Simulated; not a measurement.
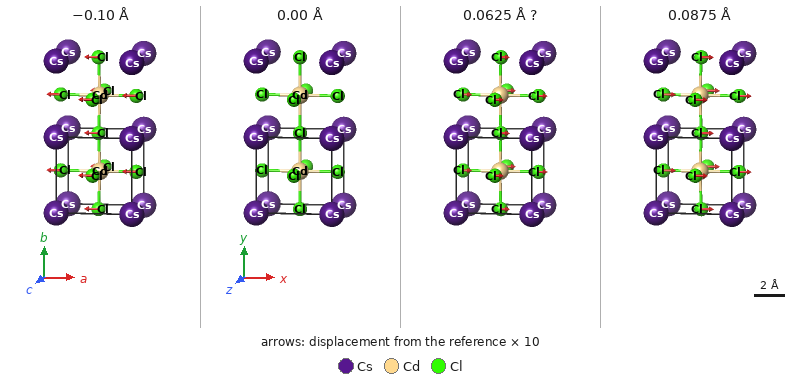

Solid CsCdCl$_{3}$ (Pm-3m): the whole Cl sublattice is shifted rigidly, along Cartesian [1 0 0], all else fixed. The picture is a ball-and-stick view of the cell of the calculation, repeated 1 × 2 × 1 with one cell outlined, seen along the c axis, with a slight tilt. Red arrows: displacements from the reference.

Level of theory: DFT LDA, scalar-relativistic, plane waves, PAW. Settings: plane-wave cutoff 420 eV; k-point mesh 6 × 6 × 6; occupations gaussian; smearing width 0.05 eV; no spin polarisation. Energies (free energies at the smearing named) are counted from the cell as listed in its source, which wasn't relaxed.

| displacement (Å) | E − E(ref) (meV/cell) |
| --- | --- |
| −0.1000 | 17.2 |
| −0.0500 | 4.2 |
| 0.0000 | 0.0 |
| 0.0250 | 1.0 |
| 0.0625 | ? |
| 0.0750 | 9.5 |
| 0.0875 | 13.1 |

Fill in the missing row.

A straight line between the two neighbours gives 7.4 meV/cell. A cubic through the four nearest rows (0.0000, 0.0250, 0.0750, 0.0875) gives, with Lagrange weights, (−0.0714)(0.0) + (0.2500)(1.0) + (1.2500)(9.5) + (−0.4286)(13.1) = 6.5 meV/cell. The calculation gives 6.6 meV/cell, so the cubic is 0.1 meV/cell too low and the straight line 0.8 meV/cell too high, as the curve bends upwards here.

The whole profile:

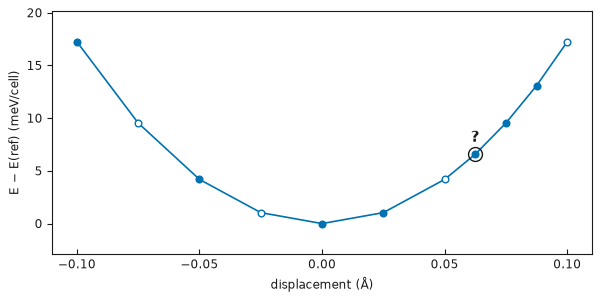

Run times: 7 of the runs behind this (LDA single point; inputs of 5 atoms) needed 5.4 to 13 s of wall time each (median 13 s), on one thread of Arm Neoverse V1 (where recorded). Some hosts were shared with other jobs. The program was a development build.
